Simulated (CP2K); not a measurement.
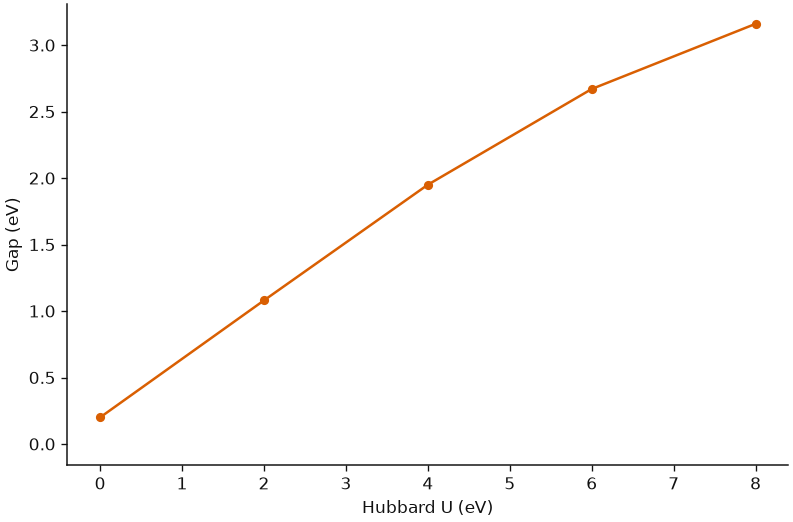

Band gap on the k mesh against U.

System: wurtzite CuCl, space group P6_3mc (No. 186), 4 atoms in the cell; a = 3.910 Å, c = 6.420 Å (hexagonal axes). A Hubbard U on Cu d is varied. CP2K 2026.2; LDA, GTH_POTENTIALS Cu GTH-PADE-q11, Cl GTH-PADE-q7; DZVP-MOLOPT-SR-GTH basis, no spin polarisation, no spin-orbit coupling, 6×6×3 k mesh, Fermi-Dirac smearing of 0.05 eV.

Q: What does U do to the gap?

A: The gap goes from 0.20 eV at U = 0 eV to 3.16 eV at U = 8 eV. For each eV of U it grows by 0.44 eV at first and by 0.25 eV at the end.

```csv
U (eV),gap (eV)
0,0.20
2,1.08
4,1.95
6,2.67
8,3.16
```

The basis of atomic orbitals isn't converged, which shifts gaps and empty levels. The usual form of CuCl is zincblende. The U term came out negative, which shows unphysical Mulliken occupations. LDA, GGA and most meta-GGA functionals understate gaps. The size of a U depends on the program's projectors, so values don't carry over to other programs.

Wall-clock times with 4 atoms in the input: LDA+U single point (4 runs), 51 to 61 s each; LDA single point, 58 s. They ran on one thread of AMD EPYC 7R43 (Zen 3). Launch command: `OMP_NUM_THREADS=1 cp2k.psmp -i cucl_scf.inp -o cucl_scf.out`. This isn't a like-for-like benchmark. The hosts were shared with other jobs.
